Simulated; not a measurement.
# TiO2 (P2_1/c): notebook

The runs below take TiO2 through single point, relaxation of cell and atoms, with PBE.

Program: an electronic-structure code. These are calculated values, not measurements. Logs are shortened: lines on timing, memory, paths and dates and some standing lists are left out, and cuts for length are marked.

## Step 1: The structure

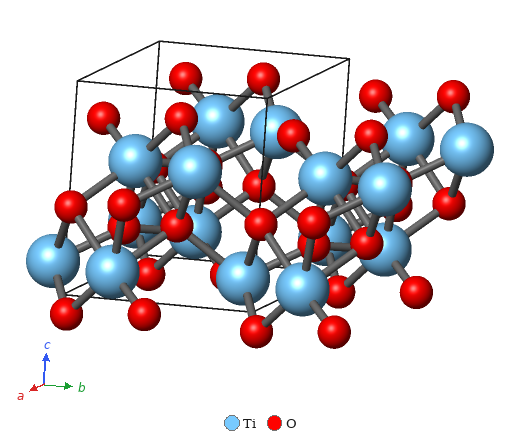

The structure, seen slightly off an axis (titanium blue, oxygen red).

The cell comes from a database or a generator and needn't be the stable form of this composition.

## Step 2: Single point, PBE

Input file input.yaml:

```yaml
crystal:
  lattice:
    - [4.8126997814, 0.0, 0.0]
    - [0.0, 4.87188446, 0.0]
    - [-0.8628854487, 0.0, 4.9665942755]
  atoms:
    - { symbol: Ti, position: [0.27743526, 0.05280836, 0.21314827] }
    - { symbol: Ti, position: [0.72256474, 0.55280836, 0.28685173] }
    - { symbol: Ti, position: [0.72256474, 0.94719164, 0.78685173] }
    - { symbol: Ti, position: [0.27743526, 0.44719164, 0.71314827] }
    - { symbol: O, position: [0.06383822, 0.17696552, 0.85155674] }
    - { symbol: O, position: [0.93616178, 0.67696552, 0.64844326] }
    - { symbol: O, position: [0.93616178, 0.82303448, 0.14844326] }
    - { symbol: O, position: [0.06383822, 0.32303448, 0.35155674] }
    - { symbol: O, position: [0.44536099, 0.75763174, 0.46677186] }
    - { symbol: O, position: [0.55463901, 0.25763174, 0.03322814] }
    - { symbol: O, position: [0.55463901, 0.24236826, 0.53322814] }
    - { symbol: O, position: [0.44536099, 0.74236826, 0.96677186] }
hamiltonian:
  xc: pbe
  pseudopotentials: { kind: paw }
kpoints:
  mp_grid: { grid: [5, 5, 5] }
scf:
  occupations: { method: fermi_dirac, width: 0.05 }
output:
  forces: true
  stress: true
  eigenvalues: true
  write_density: true
  write_potential: true
  elf: true
  volumetric_format: npy
```

Potentials or basis: built-in PAW.

Run with:

```bash
> dft run input.yaml --threads 4 --pin off --max-ram 11264MiB --backend cpu --events-out ev --progress --plain --runs-dir out
```

Output:

```text
Warning: RAYON_NUM_THREADS=4 ignored (pool sized by the plan → 4); use --threads N
Engine: dft, x86_64-unknown-linux-gnu
Pseudopotentials: kind: paw
Pseudopotential: Ti, paw, valence charge 12, recommended cutoff 420 eV (normal), Ti.paw
Pseudopotential: O, paw, valence charge 6, recommended cutoff 420 eV (normal), O.paw
Functional definition: PBE
  parameter kappa = 0.804
  parameter beta = 0.06672455060314922
  exchange = pbe_x(kappa = kappa, mu = beta*pi^2/3)
  correlation = pbe_c(beta = beta)
Crystal: 12 atoms, lattice volume = 116.451 Å³
Basis set: ecut = 420 eV, 2283 PW (Γ), exchange–correlation on 72×72×72 points (8 copies of the dense FFT grid, shifted against one another)
Bands: 60, of which v1, the nominal top of the filled ones, is band 48 counted from 1 (47 counted from 0)
Symmetry: 4 space group operations
Space group: P21/c (ITA 14), of the structure as read, at distance tolerance 4.9e-5 Å
k-points: 39 of 125
Non-local potential: Ti, projectors of the file, l = 0: 3, l = 1: 2, l = 2: 3, l = 3: 1
Non-local potential: O, projectors of the file, l = 0: 2, l = 1: 2, l = 2: 1
PAW form: soft (Blöchl's): semilocal exchange-correlation on the pseudo side does not see the compensation charge
PAW one-centre angular grid: Ti, 590 points (default); XC on 64 Gauss nodes
PAW one-centre angular grid: O, 110 points (default); XC on 64 Gauss nodes
Initial density: superposition of atomic densities (neutral atoms: chi_scale 0, normalization atom), corrected by the library's trained network
Initial wavefunctions: pseudopotential atomic-orbital guess
Functional: x = pbe(κ = 0.804, μ = 0.2195149727645171), c = pbe(β = 0.06672455060314922)
SCF iter   1: F=—  HF=-14554.193264 eV  |F-HF|=—  |Δ(HF+E_count)|=         —  Δρ=8.01e-3  dr2=6.97e-2  ethr=1.77e-3  ⟨swp⟩=5.3  Hψ=8944  notcnv=0
preconditioner: auto → Resta (q_TF=auto, 2.642 Å⁻¹)  ε∞=8.9  [insulator: Δε(μ)=2.257 eV  Ē_g=9.781 eV  σ=0.050 eV  W_gap=1.00  n_scr=30 (ndim 8)  ℏωp=27.5 eV  f_vac=0.024  D(μ)=0.00/eV (n_scr^D=0)  ε∞_Penn≈8.9]
SCF iter   2: F=—  HF=-14554.188770 eV  |F-HF|=—  |Δ(HF+E_count)|=   4.49e-3  Δρ=4.73e-3  dr2=1.64e-2  ethr=7.26e-5  ⟨swp⟩=2.1  Hψ=3901  notcnv=0  defer=143
SCF iter   3: F=—  HF=-14554.187300 eV  |F-HF|=—  |Δ(HF+E_count)|=   1.47e-3  Δρ=2.00e-3  dr2=1.74e-3  ethr=1.71e-5  ⟨swp⟩=2.0  Hψ=3453  notcnv=0  defer=143
SCF iter   4: F=—  HF=-14554.188609 eV  |F-HF|=—  |Δ(HF+E_count)|=   1.31e-3  Δρ=7.36e-4  dr2=7.45e-4  ethr=1.81e-6  ⟨swp⟩=2.0  Hψ=3123  notcnv=0  defer=143
SCF iter   5: F=—  HF=-14554.188571 eV  |F-HF|=—  |Δ(HF+E_count)|=   3.83e-5  Δρ=1.65e-4  dr2=3.55e-5  ethr=7.76e-7  ⟨swp⟩=2.0  Hψ=3022  notcnv=0  defer=143
SCF iter   6: F=—  HF=-14554.188577 eV  |F-HF|=—  |Δ(HF+E_count)|=   6.33e-6  Δρ=5.78e-5  dr2=4.96e-6  ethr=3.69e-8  ⟨swp⟩=2.2  Hψ=3475  notcnv=0  defer=143
SCF iter   7: F=—  HF=-14554.188577 eV  |F-HF|=—  |Δ(HF+E_count)|=   2.37e-7  Δρ=1.39e-5  dr2=2.04e-7  ethr=5.17e-9  ⟨swp⟩=2.0  Hψ=3093  notcnv=0  defer=143
SCF iter   8: F=-14554.188578 eV  HF=-14554.188578 eV  |F-HF|=1.94e-9  |Δ(HF+E_count)|=   1.82e-7  Δρ=4.71e-6  dr2=2.40e-8  ethr=1.04e-10  ⟨swp⟩=12.9  Hψ=14818  notcnv=0
SCF 1 converged in 8 iterations: F = -14554.188578 eV  dr2 = 2.40e-8
SCF converged after 8 iterations
Free energy (F): -14554.188578 eV
Harris-Foulkes:  -14554.188578 eV  (|F-HF|=1.94e-9)
Internal energy: -14554.188578 eV  (E = F + TS)
E sigma→0 (E₀):  -14554.188578 eV
Fermi energy:    11.405839 eV
--- Per-component energies (eV) ---
  E_band       = -662.905526
  E_kinetic    = 2498.487650
  E_local      = -5705.390399  (includes V_loc(G=0)·N_el)
  E_nonlocal   = 394.967058
  E_hartree    = 2176.246609
  E_xc         = -987.361256
  E_vxc        = -1250.871985  (∫ρ·V_xc dr)
  E_paw        = -5444.633209  (= ΣΔE_a)
  E_vpaw       = -952.607726  (= ΣTr[D̂ρ^β])
  E_aug_tail   = 0.020301  (compensation charges beyond the density's cutoff)
  E_ewald      = -7486.525333
  E_smearing   = -0.000000  (= −TS)
  E_closure    = -0.000000  (closes the sum)
  Σ components = -14554.188578   (vs F -14554.188578, Δ=0.00e0)
--- Forces (eV/Å), atoms counted from 1 ---
  atom   1  Ti    -0.00391734     0.08992279     0.08246796
  atom   2  Ti     0.00391734     0.08992279    -0.08246796
  atom   3  Ti     0.00391734    -0.08992279    -0.08246796
  atom   4  Ti    -0.00391734    -0.08992279     0.08246796
  atom   5  O     -0.00101025     0.03406583    -0.07307592
  atom   6  O      0.00101025     0.03406583     0.07307592
  atom   7  O      0.00101025    -0.03406583     0.07307592
  atom   8  O     -0.00101025    -0.03406583    -0.07307592
  atom   9  O     -0.03098618     0.02039898    -0.01725128
  atom  10  O      0.03098618     0.02039898     0.01725128
  atom  11  O      0.03098618    -0.02039898     0.01725128
  atom  12  O     -0.03098618    -0.02039898    -0.01725128
  max |Σ_I F_I| component: 2.78e-17 eV/Å
--- Stress (GPa, compression-positive) ---
        3.969116       0.000000       0.004858
        0.000000       4.102409      -0.000000
        0.004858      -0.000000       4.228563
  P = ⅓ Tr σ = 4.1000 GPa (41.000 kbar)
--- Band table (eV; the first three rows and the last of 39) ---
  k-point 0: bands = ["-46.3666", "-46.3301", "-46.3291", "-46.3272", "-22.8057", "-22.7792", "-22.7522", "-22.6781", "-22.6189", "-22.5791", "-22.5656", "-22.5466", "-22.5369", "-22.5249", "-22.4762", "-22.4510", "-8.3157", "-6.6819", "-6.5964", "-6.3327", "-6.2736", "-6.2700", "-6.2358", "-6.0002", "4.5308", "4.5467", "5.1671", "5.3002", "5.3057", "5.4968", "6.1546", "6.7242", "6.7427", "6.8985", "7.0619", "7.2627", "7.8093", "8.1639", "8.1987", "8.2699", "8.4912", "8.9920", "9.0146", "9.1722", "9.6013", "9.7032", "10.2470", "10.2562", "12.7061", "12.8040", "13.1742", "13.2777", "13.4495", "13.5640", "13.8036", "14.0604", "14.1947", "14.4354", "14.8629", "14.8650"]
  k-point 1: bands = ["-46.3630", "-46.3329", "-46.3298", "-46.3273", "-22.7888", "-22.7546", "-22.7487", "-22.6929", "-22.6160", "-22.5996", "-22.5709", "-22.5513", "-22.5251", "-22.5157", "-22.4795", "-22.4742", "-8.1777", "-6.8568", "-6.5540", "-6.3671", "-6.3056", "-6.2416", "-6.2303", "-6.0229", "4.6133", "4.7199", "5.3116", "5.3371", "5.5782", "5.6085", "6.0803", "6.5849", "6.5973", "6.9116", "7.1985", "7.3771", "7.7836", "7.8326", "8.1972", "8.3800", "8.4814", "8.7924", "8.8958", "9.1145", "9.3936", "9.6294", "10.0422", "10.1420", "12.7159", "12.8977", "13.1248", "13.2373", "13.5292", "13.6264", "13.9026", "14.0918", "14.2331", "14.2355", "14.8634", "14.9460"]
  k-point 2: bands = ["-46.3537", "-46.3423", "-46.3290", "-46.3281", "-22.7454", "-22.7361", "-22.7241", "-22.6911", "-22.6664", "-22.6091", "-22.5731", "-22.5410", "-22.5318", "-22.5228", "-22.4945", "-22.4872", "-7.8022", "-7.3017", "-6.4578", "-6.3972", "-6.3154", "-6.2772", "-6.1805", "-6.1032", "4.8708", "5.0955", "5.2788", "5.4188", "5.8659", "6.0518", "6.1643", "6.3727", "6.4066", "7.0811", "7.3432", "7.4391", "7.4665", "7.7487", "7.8549", "8.2670", "8.3212", "8.6506", "8.7346", "9.0666", "9.2029", "9.4128", "9.7518", "9.9534", "12.8217", "13.0056", "13.0604", "13.1445", "13.6460", "13.6929", "13.9554", "14.0389", "14.2686", "14.3425", "14.9121", "14.9661"]
  k-point 38: bands = ["-46.3499", "-46.3442", "-46.3307", "-46.3282", "-22.7817", "-22.7632", "-22.7327", "-22.7106", "-22.6492", "-22.6094", "-22.5516", "-22.5349", "-22.5207", "-22.5084", "-22.4908", "-22.4750", "-7.4607", "-7.1288", "-6.6678", "-6.6190", "-6.4385", "-6.3984", "-6.1300", "-6.0902", "5.2425", "5.3527", "5.4930", "5.5633", "5.7541", "5.8871", "6.0709", "6.1566", "6.7477", "7.0590", "7.2449", "7.5472", "7.7147", "7.7866", "8.0805", "8.3036", "8.3588", "8.6817", "8.7171", "8.9594", "9.1489", "9.2046", "9.3034", "9.4966", "12.9235", "12.9431", "13.1462", "13.2322", "13.5502", "13.6722", "13.7628", "13.9673", "14.0149", "14.1347", "14.6148", "14.8378"]
```

Run time: 1.9 s. Hardware: 4 threads of AMD EPYC 9R45 (Zen 5), shared host; peak memory 0.67 GiB.

Results:

```
Free energy            : -14554.1886 eV
Pressure               : 4.1 GPa
Largest force          : 0.122 eV/Å
Band gap on the k mesh : 2.34 eV, indirect (least direct gap 2.39 eV)
```

Forces in eV/Å, atoms in the order of the input:
```
Ti  -0.004  0.090  0.082
Ti   0.004  0.090 -0.082
Ti   0.004 -0.090 -0.082
Ti  -0.004 -0.090  0.082
O   -0.001  0.034 -0.073
O    0.001  0.034  0.073
O    0.001 -0.034  0.073
O   -0.001 -0.034 -0.073
O   -0.031  0.020 -0.017
O    0.031  0.020  0.017
O    0.031 -0.020  0.017
O   -0.031 -0.020 -0.017
```

Stress tensor (GPa, compression positive):
```
3.97 0.00 0.00
0.00 4.10 0.00
0.00 0.00 4.23
```

Levels at points of the mesh, in eV from the valence-band top:
```
           k point  band 45  band 46  band 47  band 48  band 49  band 50  band 51  band 52
(0.00, 0.00, 0.00)    -0.65    -0.55    -0.01     0.00     2.45     2.55     2.92     3.02
```

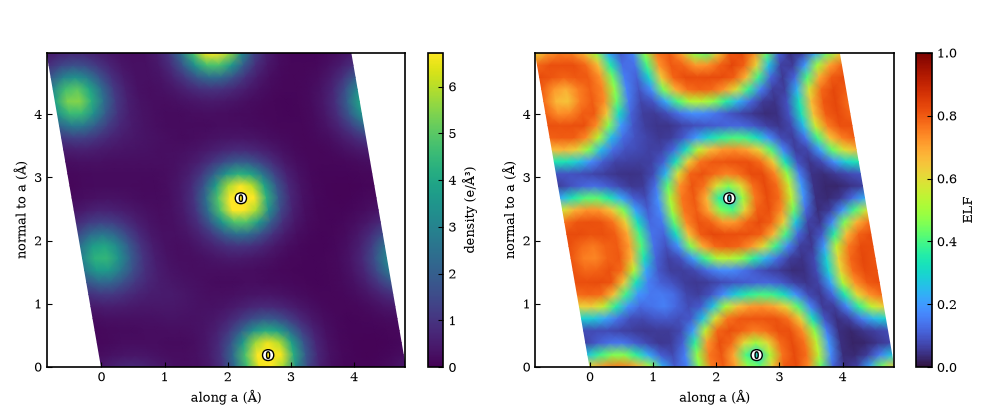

Density (left) and ELF (right) in the ac plane at y = 0.242 (fractional), which holds O. Only atoms in the plane are labelled; the density scale stops at 6.72 e/Å³. Both are smooth PAW fields of the valence electrons: close to the nuclei they are not physical.

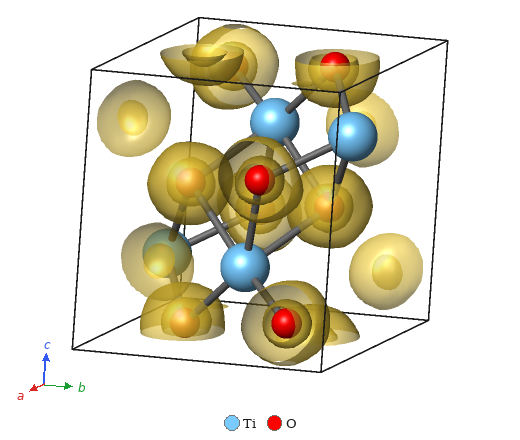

Surface of ELF = 0.77, just under the lower of the main maxima, in one cell; it is cut at the cell's faces.

The highest ELF values outside the cores: 0.85 in the shell around O, 0.6 Å from O; 0.83 beside O, off the lines to its neighbours, 0.7 Å from O.

Caveat: odd divisions of the mesh miss points on the zone boundary, where band edges often lie, so the gap on the mesh can be too wide; the pressure holds a Pulay correction of +0.8 GPa for the finite cutoff. A hybrid or GW would open this gap; PBE tends to underestimate it.

## Step 3: Relaxation of cell and atoms, PBE

Edit input.yaml of step 2 so:

```diff
@@ -33 +33,5 @@
   volumetric_format: npy
+relax:
+  f_tol: 0.01
+  max_steps: 40
+  cell: { stress_tol: 0.05 }
```

Potentials or basis: built-in PAW.

Run with:

```bash
> dft run input.yaml --threads 4 --pin off --max-ram 11264MiB --backend cpu --events-out ev --progress --plain --runs-dir out
```

Run time: 17 s. Hardware: 4 threads of AMD EPYC 9R45 (Zen 5), shared host; peak memory 0.71 GiB.

Results (log left out):

```
Free energy                  : -14554.2308 eV
Relaxed volume               : 9.96 Å³/atom
Relaxed cell                 : a = 4.855 Å, b = 4.905 Å, c = 5.104 Å, α = 90.00°, β = 100.26°, γ = 90.00°
Space group after relaxing   : P2_1/c (No. 14)
Energy gained by relaxing    : 3.5 meV/atom
Ionic steps                  : 10
Pressure after relaxing      : 0.0 GPa
Largest force after relaxing : 0.003 eV/Å
Band gap on the k mesh       : 2.37 eV, indirect (least direct gap 2.40 eV)
```

Forces on the atoms (eV/Å):
```
Ti   0.002 -0.001 -0.003
Ti  -0.002 -0.001  0.003
Ti  -0.002  0.001  0.003
Ti   0.002  0.001 -0.003
O   -0.002 -0.002  0.001
O    0.002 -0.002 -0.001
O    0.002  0.002 -0.001
O   -0.002  0.002  0.001
O    0.001  0.001 -0.003
O   -0.001  0.001  0.003
O   -0.001 -0.001  0.003
O    0.001 -0.001 -0.003
```

The path:
```tsv
step	energy change (eV)	largest force (eV/Å)	volume (Å³)
1	0.0000	0.1221	116.45
2	-0.0181	0.1183	117.90
3	-0.0197	0.0976	118.59
4	-0.0205	0.1234	118.77
5	-0.0228	0.0827	119.17
6	-0.0254	0.0175	119.27
7	-0.0251	0.0095	119.34
8	-0.0419	0.0093	119.34
9	-0.0410	0.0033	119.58
10	-0.0422	0.0034	119.58
```

Final structure:
```
Ti O
1.0
     4.85464    0.00000   -0.01888
     0.00000    4.90465    0.00000
    -0.88989    0.00000    5.02551
Ti O
4 8
Direct
  0.27567 0.05814 0.21745
  0.72433 0.55814 0.28255
  0.72433 0.94186 0.78255
  0.27567 0.44186 0.71745
  0.06078 0.18129 0.85655
  0.93922 0.68129 0.64345
  0.93922 0.81871 0.14345
  0.06078 0.31871 0.35655
  0.44998 0.75864 0.45600
  0.55002 0.25864 0.04400
  0.55002 0.24136 0.54400
  0.44998 0.74136 0.95600
```

Levels at points of the mesh, in eV from the valence-band top:
```
           k point  band 46  band 47  band 48  band 49  band 50  band 51
(0.00, 0.00, 0.00)    -0.61    -0.13     0.00     2.40     2.61     2.86
```

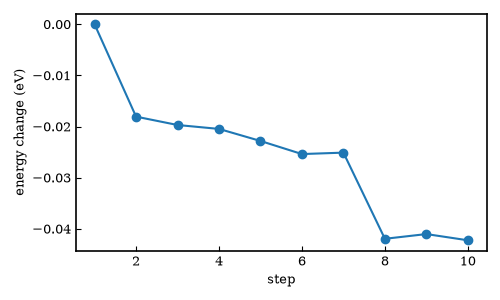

Energy along the run.

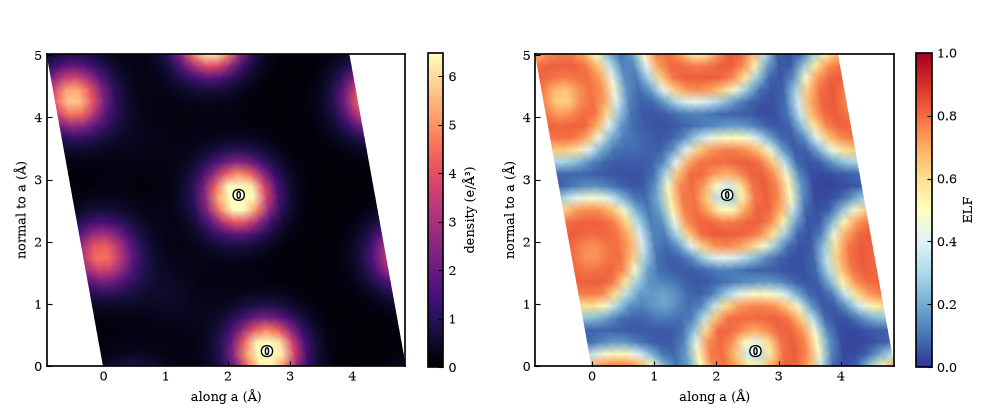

Density (left) and ELF (right) in the ac plane at y = 0.241 (fractional), which holds O. Only atoms in the plane are labelled; the density scale stops at 6.49 e/Å³. Both are smooth PAW fields of the valence electrons: close to the nuclei they are not physical.

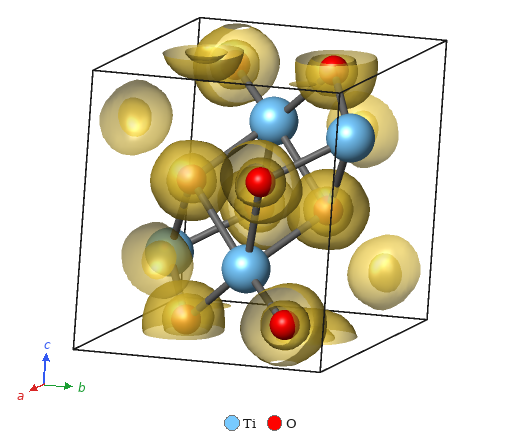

Surface of ELF = 0.78, just under the lower of the main maxima, in one cell; it is cut at the cell's faces.

Maxima of ELF: 0.85 in the shell around O, 0.7 Å from O; 0.84 beside O, off the lines to its neighbours, 0.7 Å from O.

Caveat: odd divisions of the mesh miss points on the zone boundary, where band edges often lie, so the gap on the mesh can be too wide; the plane-wave basis is chosen anew once the cell has moved, so the energies of steps on either side of that aren't comparable; the pressure holds a Pulay correction of +0.8 GPa for the finite cutoff. A k mesh can miss the band edges.
